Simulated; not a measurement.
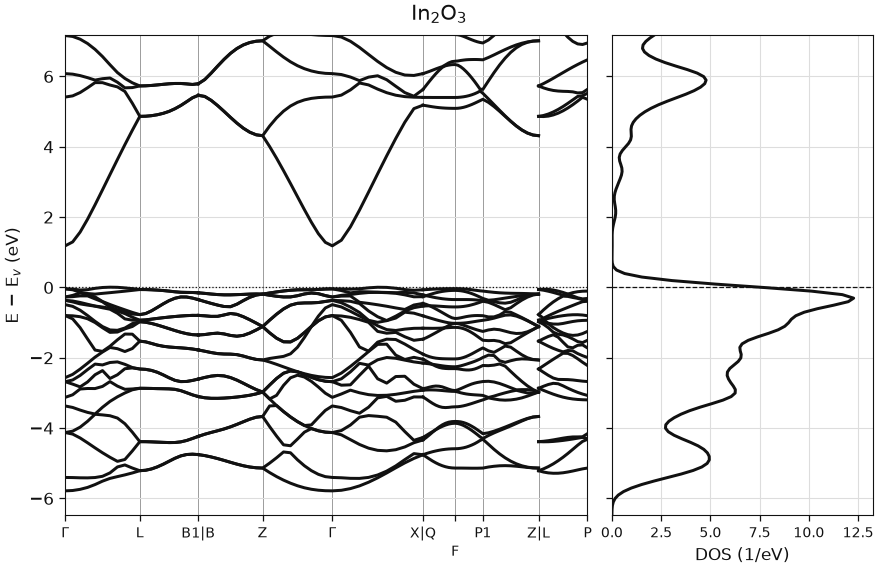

Band structure and density of states. Energies are counted from the top of the valence band. The DOS curve is built from the levels of the k mesh with Gaussians 0.55 eV wide, which also blur the band edges; ripples of that width can come from the mesh.

> Which Bravais lattice do the labels of the path belong to?

A rhombohedral lattice: the path Γ–L–B1|B–Z–Γ–X|Q–F–P1–Z|L–P runs through the special points of its Brillouin zone.

System: corundum-type In$_{2}$O$_{3}$, space group R-3c, 10 atoms in the primitive cell.

```xyz
10
Lattice="2.7435 1.5840 4.8367 -2.7435 1.5840 4.8367 0.0000 -3.1679 4.8367" Properties=species:S:1:pos:R:3 pbc="T T T"
In    0.0000    0.0000   12.4396
In    0.0000    0.0000    9.3254
In    0.0000    0.0000    2.0704
In    0.0000    0.0000    5.1846
O    -1.9259   -0.1679    6.0458
O     0.8176    1.7519    6.0458
O     1.1084   -1.5840    6.0458
O     1.9259    0.1679    8.4642
O    -0.8176   -1.7519    8.4642
O    -1.1084    1.5840    8.4642
```

Computed with an electronic-structure code: LDA, built-in PAW, no spin polarisation, no spin-orbit coupling, 6×6×6 k mesh, 420 eV cutoff, Fermi-Dirac smearing of 0.05 eV.

> What does the band structure say about the gap?

The material is gapped. The gap along this path is 1.18 eV, from the valence-band top between Γ and L to the conduction-band bottom at Γ; the smallest direct gap, at Γ, is only slightly larger at 1.22 eV. At F the top valence band lies only 0.04 eV lower.

> What are the direct gaps at Γ, Z and F?

The direct gaps are 1.22 eV at Γ, 4.50 eV at Z and 5.13 eV at F.

> Where is the tallest peak of the filled states in the window?

Within the window shown, the tallest peak of the filled states lies 0.3 eV under the valence-band top, at about 12 states per eV and cell.

The PAW data sets were made with another functional. LDA, GGA and most meta-GGA functionals understate gaps. The cell is at −3 GPa in this functional. The usual form of In2O3 is bixbyite. In reduced coordinates of the cell that was run, L is (0.5, 0, 0), B1 is (0.5, 0.238, −0.238), B is (0.762, 0.5, 0.238), Z is (0.5, 0.5, 0.5), X is (0.369, 0, −0.369), Q is (0.631, 0.369, 0), F is (0.5, 0.5, 0), P1 is (0.631, 0.631, 0.238) and P is (0.762, 0.369, 0.369).

Timing: a run of the LDA band structure behind this (10 atoms in its input) took 10 s of wall time on 4 threads of Intel Xeon Platinum 8375C (Ice Lake). Launch command: `dft run input.yaml --threads 4 --pin off --max-ram 11264MiB --backend cpu --events-out ev --progress --plain --runs-dir out`. The host was shared, and the program was a development build.
